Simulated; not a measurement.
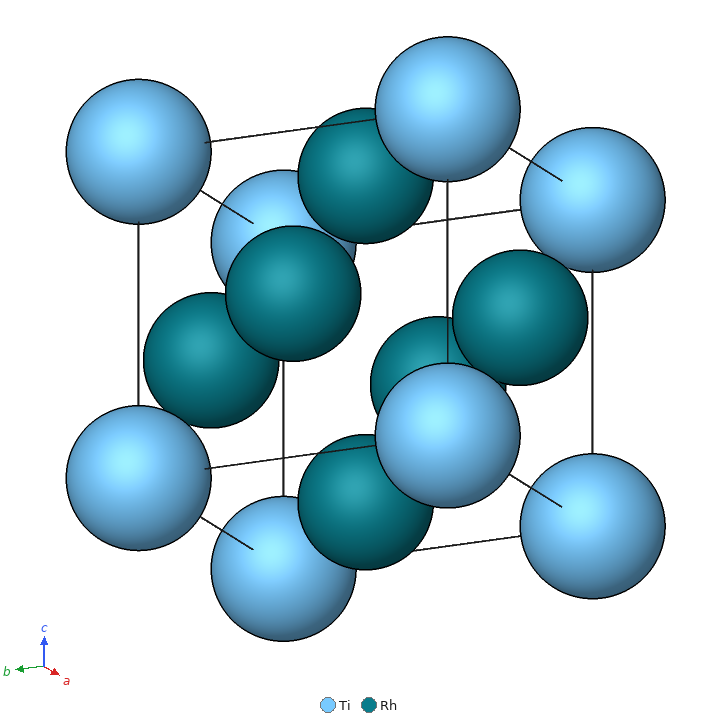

An orthographic spheres-only view of the structure, from a general direction. The conventional unit cell is outlined; an atom on or near a face, edge or corner is repeated at each equivalent position.

Lattice: a = 3.872 Å, b = 3.872 Å, c = 3.872 Å, α = 90.00°, β = 90.00°, γ = 90.00°.

Formula?

Answer. TiRh3. The cell holds 1 Ti, 3 Rh, counting shared atoms by their share.

Determine the space group.

Answer. Pm-3m (No. 221), with Ti on 1a and Rh on 3c.

What structure family is shown?

Answer. Cu₃Au (L1₂) type.

The initial geometry was a structure as deposited in the Crystallography Open Database. The cell was then strained or its atoms displaced on purpose. The program was used for an electronic-structure calculation on it.

At this level of theory the run's own cell isn't at rest (stretched, at -18 GPa), so its distances can differ from those at equilibrium, the more so the softer the solid.

Run time: the run behind this (4 atoms in its input) took 25 s on one thread of Arm Neoverse V1, with a peak memory of 0.78 GiB. The host was shared, and the program was a development build.
